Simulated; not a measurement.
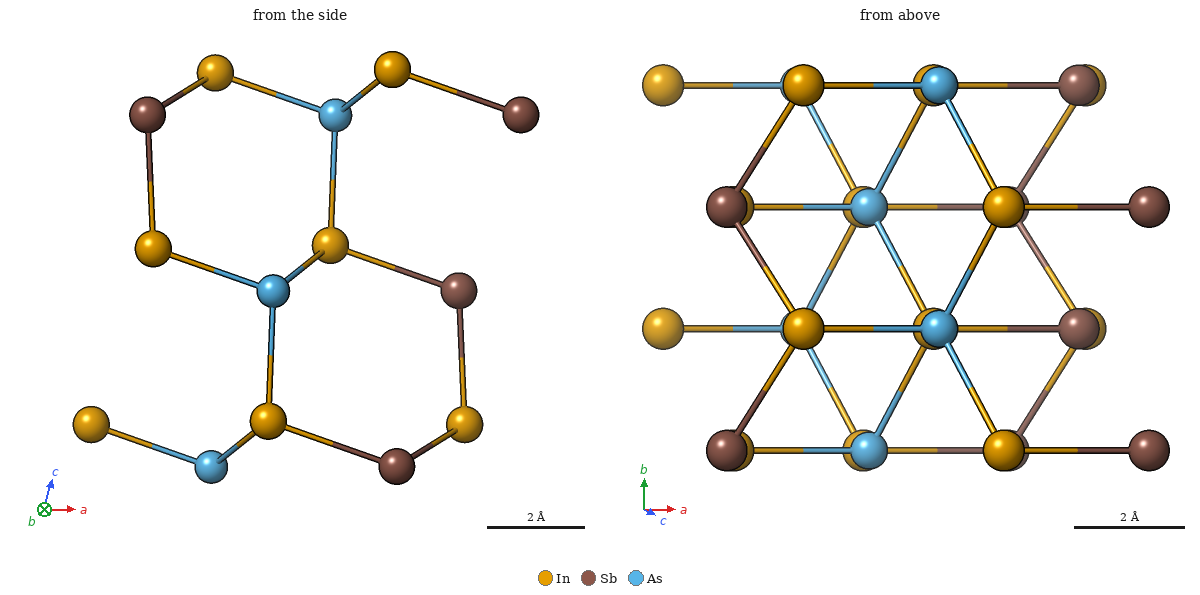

A ball-and-stick picture of a periodic slab, seen from the side and from above. The surface normal points up in side views; the vacuum is left out. 1×2 cells are drawn in the plane, with atoms at the edges repeated.

The cell holds 6 In, 3 Sb, 3 As.

Which species face the vacuum on either side?

Answer. The top face ends in In, the bottom face in As and Sb. The faces differ, so the slab can carry a dipole.

How far does the slab extend along the normal?

Answer. About 8 Å from the lowest to the highest atom.

Name the atomic layers in order from the top face down.

Answer. Six planes: In / SbAs / In / SbAs / In / SbAs.

Source of the structure: a structure listed in the Materials Project. The crystal was then opened or pressed together across a cut. It was run through an electronic-structure code as a DFT input.

At this level of theory the run's own cell isn't at rest (forces up to 0.7 eV/Å), so its distances can differ from those at equilibrium, the more so the softer the solid.

Time and hardware: the PBEsol single point behind this (12 atoms in its input) took 3.6 min of wall time on 2 threads of AMD EPYC 9R45 (Zen 5), with a peak memory of 4.4 GiB. The host was shared, so the time is rough. The program was a development build.
